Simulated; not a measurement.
# What a change does: single-point calculation on Tc

System: Tc (Fm-3m, 1 atom in the cell).
Method of run 1: Kohn-Sham DFT of a periodic cell, PBE, all-electron LAPW, scalar-relativistic, no spin polarisation.

The structure derives from an entry of the Crystallography Open Database. Text and figures count atoms from 1; the logs count them from 0 in places.

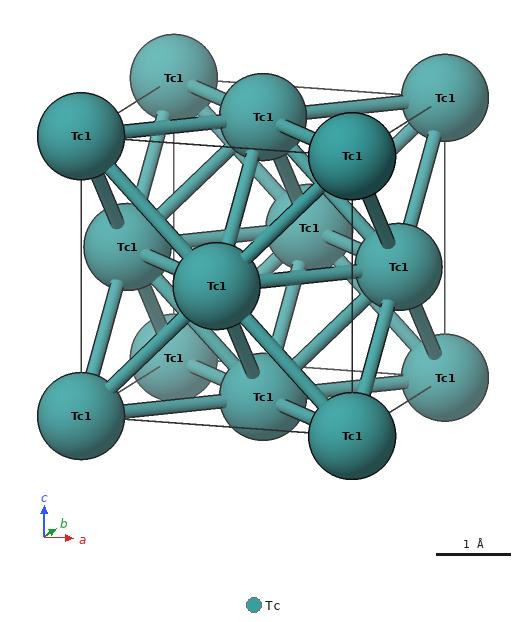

The structure (ball-and-stick view of the cell 4 times as large as that of the calculation, set on its symmetry axes, seen slightly off an axis; atoms are numbered from 1 in the order of the input).

### Input file, run 1
```yaml
crystal:
  lattice:
    - [0.0, 1.95, 1.95]
    - [1.95, 0.0, 1.95]
    - [1.95, 1.95, 0.0]
  atoms:
    - { symbol: Tc, position: [0.0, 0.0, 0.0] }
kpoints:
  mp_grid: { grid: [12, 12, 12] }
scf:
  occupations: { method: gaussian, width: 0.05 }
hamiltonian:
  xc: pbe
  pseudopotentials: { kind: all_electron, lapw: { basis_error: 0.001 } }
output:
  forces: true
  stress: true
  eigenvalues: true
```

Launched with:
```bash
dft run input.yaml --threads 1 --pin off --max-ram 3072MiB --backend cpu --events-out ev --progress --plain --runs-dir out
```

Hardware: 1 thread of Arm Neoverse V2, 24 GiB of memory available, shared host.

### Output, shortened to warnings, some set-up lines, iterations and results (run 1)
```
Basis set: ecut = 251.1745953753286 eV, 137 PW (Γ), exchange–correlation at level 2
Symmetry: 48 space group operations
k-points: 72 of 1728
Initial density: superposition of atomic densities (chi_scale 0.1, normalization cell)
[...]
SCF iter   1: F=—  HF=-116626.438276 eV  |F-HF|=—  |Δ(HF+E_count)|=         —  Δρ=2.32e-2  dr2=3.74e-2  ethr=1.48e-4  ⟨swp⟩=3.0  Hψ=8312  notcnv=0
SCF iter   2: F=—  HF=-116626.284964 eV  |F-HF|=—  |Δ(HF+E_count)|=   1.53e-1  Δρ=8.75e-3  dr2=8.02e-3  ethr=1.48e-4  ⟨swp⟩=2.1  Hψ=3750  notcnv=0
SCF iter   3: F=—  HF=-116626.281293 eV  |F-HF|=—  |Δ(HF+E_count)|=   3.67e-3  Δρ=4.77e-3  dr2=2.14e-3  ethr=3.21e-5  ⟨swp⟩=2.0  Hψ=3429  notcnv=0
SCF iter   4: F=—  HF=-116626.281072 eV  |F-HF|=—  |Δ(HF+E_count)|=   2.20e-4  Δρ=9.62e-4  dr2=8.74e-5  ethr=3.50e-7  ⟨swp⟩=2.0  Hψ=5847  notcnv=0
SCF iter   5: F=—  HF=-116626.281059 eV  |F-HF|=—  |Δ(HF+E_count)|=   1.33e-5  Δρ=1.03e-4  dr2=9.58e-7  ethr=3.50e-7  ⟨swp⟩=2.0  Hψ=3428  notcnv=0
SCF iter   6: F=-116626.281059 eV  HF=-116626.281059 eV  |F-HF|=3.49e-10  |Δ(HF+E_count)|=   3.59e-7  Δρ=7.20e-6  dr2=3.86e-9  ethr=3.83e-9  ⟨swp⟩=2.0  Hψ=3431  notcnv=0
SCF 1 converged in 6 iterations: F = -116626.281059 eV  dr2 = 3.86e-9
SCF converged after 6 iterations
Free energy (F): -116626.281059 eV
Harris-Foulkes:  -116626.281059 eV  (|F-HF|=3.49e-10)
Internal energy: -116626.279408 eV  (E = F + TS)
E sigma→0 (E₀):  -116626.280233 eV
Entropy (-TS):   -0.001652 eV (-1.652 meV/atom)
Fermi energy:    23.938255 eV
--- Per-component energies (eV) ---
  E_band       = -2220.955523
  E_kinetic    = 121064.498307
  E_xc         = -3504.449919
  E_electrostatic = -234186.327795  (all electrons and nuclei)
  E_smearing   = -0.001652  (= −TS)
  E_closure    = 0.000000  (closes the sum)
  E_atoms      = -116615.071394  (free atoms, spherical and without spin; not in F)
  Σ components = -116626.281059   (vs F -116626.281059, Δ=0.00e0)
  Basis errors (estimates in eV, not in F): energy 1.8e-4 per atom: plane waves 1.5e-4 (1.1e-4 summed), levels above the bands 0.0e0, relativity 5.8e-8, radial functions 3.5e-5, core shells 1.2e-6; eigenvalues (radial functions only) 5.6e-6; not estimated: angular momenta, meshes, grids; target …
--- Forces (eV/Å), atoms counted from 1 ---
  atom   1  Tc    -0.00000000     0.00000000    -0.00000000
  max |Σ_I F_I| component: 9.04e-32 eV/Å
--- Stress (GPa, compression-positive) ---
       -6.251544       0.000000       0.000000
        0.000000      -6.251544       0.000000
        0.000000       0.000000      -6.251544
  P = ⅓ Tr σ = -6.2515 GPa (-62.515 kbar)
```

Run 2 used a changed input.

### The two runs side by side

```tsv
quantity	run 1	run 2
outcome	converged	converged
free energy per atom (eV)	−116626.2811	−116509.6384
energy per atom, smearing taken to zero (eV)	−116626.2802	−116509.6375
gap on the mesh (eV)	0.00	0.00
pressure (GPa)	−6.25	−20.23
largest force (eV/Å)	0.000	0.000
SCF iterations	6	6
irreducible k-points	72	72
plane waves at Γ	137	137
wall time (shared host)	5.6 s	5.4 s
```

What was changed in the input?

The change (lines with − go, lines with + come):
```diff
-  xc: pbe
+  xc: lda
```

The total energies belong to different methods, so their difference says nothing on which is more stable or more accurate. The pressure goes from −6.25 to −20.23 GPa. The functional changes from PBE to LDA. Along LDA, PBEsol, PBE and RPBE the binding weakens and the preferred volume grows, so the same cell is under more pressure with the later ones. The number of SCF iterations is the same.

### Output, shortened to warnings, some set-up lines, iterations and results (run 2)
```
Basis set: ecut = 250.74594253348604 eV, 137 PW (Γ), exchange–correlation at level 2
Symmetry: 48 space group operations
k-points: 72 of 1728
Initial density: superposition of atomic densities (chi_scale 0.1, normalization cell)
[...]
SCF iter   1: F=—  HF=-116509.810909 eV  |F-HF|=—  |Δ(HF+E_count)|=         —  Δρ=2.29e-2  dr2=3.62e-2  ethr=1.43e-4  ⟨swp⟩=3.0  Hψ=8329  notcnv=0
SCF iter   2: F=—  HF=-116509.644908 eV  |F-HF|=—  |Δ(HF+E_count)|=   1.66e-1  Δρ=8.46e-3  dr2=7.93e-3  ethr=1.43e-4  ⟨swp⟩=2.1  Hψ=3753  notcnv=0  defer=1
SCF iter   3: F=—  HF=-116509.639097 eV  |F-HF|=—  |Δ(HF+E_count)|=         —  Δρ=4.58e-3  dr2=2.04e-3  ethr=3.17e-5  ⟨swp⟩=2.0  Hψ=3432  notcnv=0
SCF iter   4: F=—  HF=-116509.638405 eV  |F-HF|=—  |Δ(HF+E_count)|=   6.92e-4  Δρ=6.63e-4  dr2=4.40e-5  ethr=1.76e-7  ⟨swp⟩=2.0  Hψ=5850  notcnv=0
SCF iter   5: F=—  HF=-116509.638392 eV  |F-HF|=—  |Δ(HF+E_count)|=   1.33e-5  Δρ=6.50e-5  dr2=3.92e-7  ethr=1.76e-7  ⟨swp⟩=2.0  Hψ=3428  notcnv=0
SCF iter   6: F=-116509.638392 eV  HF=-116509.638392 eV  |F-HF|=2.91e-10  |Δ(HF+E_count)|=   8.93e-8  Δρ=3.05e-6  dr2=6.90e-10  ethr=1.57e-9  ⟨swp⟩=2.1  Hψ=3434  notcnv=0
SCF 1 converged in 6 iterations: F = -116509.638392 eV  dr2 = 6.90e-10
SCF converged after 6 iterations
Free energy (F): -116509.638392 eV
Harris-Foulkes:  -116509.638392 eV  (|F-HF|=2.91e-10)
Internal energy: -116509.636602 eV  (E = F + TS)
E sigma→0 (E₀):  -116509.637497 eV
Entropy (-TS):   -0.001790 eV (-1.790 meV/atom)
Fermi energy:    23.644346 eV
--- Per-component energies (eV) ---
  E_band       = -2228.431369
  E_kinetic    = 120905.146037
  E_xc         = -3385.962671
  E_electrostatic = -234028.819968  (all electrons and nuclei)
  E_smearing   = -0.001790  (= −TS)
  E_closure    = 0.000000  (closes the sum)
  E_atoms      = -116497.154908  (free atoms, spherical and without spin; not in F)
  Σ components = -116509.638392   (vs F -116509.638392, Δ=0.00e0)
  Basis errors (estimates in eV, not in F): energy 1.9e-4 per atom: plane waves 1.5e-4 (1.1e-4 summed), levels above the bands 0.0e0, relativity 5.4e-9, radial functions 3.3e-5, core shells 1.2e-6; eigenvalues (radial functions only) 5.6e-6; not estimated: angular momenta, meshes, grids; target …
--- Forces (eV/Å), atoms counted from 1 ---
  atom   1  Tc     0.00000000     0.00000000     0.00000000
  max |Σ_I F_I| component: 5.34e-32 eV/Å
--- Stress (GPa, compression-positive) ---
      -20.231656       0.000000      -0.000000
        0.000000     -20.231656      -0.000000
       -0.000000      -0.000000     -20.231656
  P = ⅓ Tr σ = -20.2317 GPa (-202.317 kbar)
```

For run 1: The cell is under a tension of 6.3 GPa at this level, so it is not at its volume of zero pressure. For run 2: The cell is under a tension of 20 GPa at this level, so it is not at its volume of zero pressure.
